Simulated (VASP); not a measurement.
# Run report: HgS, geometry relaxation (part 4 of 4)

HgS (6 atoms in the cell); Kohn-Sham DFT of a periodic cell, PBE with D3(BJ), VASP PAW PBE potentials, recommended, no spin polarisation (VASP 6.6.1); cutoff 600 eV, 9×9×3 k-mesh, Gaussian smearing of 0.03 eV. The structure derives from an entry of the Crystallography Open Database.

Geometry of the input (Å; fractional positions):
```
4.1450  0.0000  0.0000
-2.0725  3.5897  0.0000
0.0000  0.0000  9.4960
Hg 0.7198  0.0000  0.6667
Hg 0.0000  0.7198  0.3333
Hg 0.2802  0.2802  0.0000
S  0.4889  0.0000  0.1667
S  -0.0000  0.4889  0.8333
S  0.5111  0.5111  0.5000
```

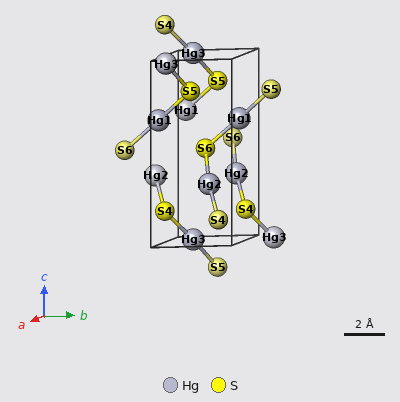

*The starting structure (ball-and-stick view of the cell of the calculation, seen slightly off an axis; neighbours outside the cell are drawn fainter; atoms are numbered from 1 in the order of the input). An atom can appear more than once, as a periodic image.*

POSCAR:
```
HgS
1.0
    4.1450000000      0.0000000000      0.0000000000
   -2.0725000000      3.5896752987      0.0000000000
    0.0000000000      0.0000000000      9.4960000000
Hg S
3 3
Direct
    0.7198000000      0.0000000000      0.6666666667
    0.0000000000      0.7198000000      0.3333333333
    0.2802000000      0.2802000000      0.0000000000
    0.4889000000      0.0000000000      0.1666666667
    0.0000000000      0.4889000000      0.8333333333
    0.5111000000      0.5111000000      0.5000000000
```

Command:
```bash
cat potpaw_PBE.64/Hg/POTCAR potpaw_PBE.64/S/POTCAR > POTCAR
mpirun -np 2 vasp_std > vasp.out
```

Summary:

```tsv
quantity	value
outcome	converged
space group (tolerance 0.01 Å)	P3₂21 (154)
electrons treated	54
free energy	−15.5876 eV
dispersion energy	−2.0607 eV
gap on the k-point mesh	1.22 eV
pressure	0.03 GPa
final volume	142.85 Å³
largest force (length of the vector) at the end	0.002 eV/Å
final cell	a = 4.163 Å, b = 4.163 Å, c = 9.517 Å, α = 90.00°, β = 90.00°, γ = 120.00°
hardware	2 threads of Intel Xeon (Granite Rapids), 64 GiB of memory available, shared host
wall time	5.1 min (CPU time 10 min)
peak memory	0.43 GiB
```

Notes:

Spin–orbit coupling is left out, which matters for Hg.
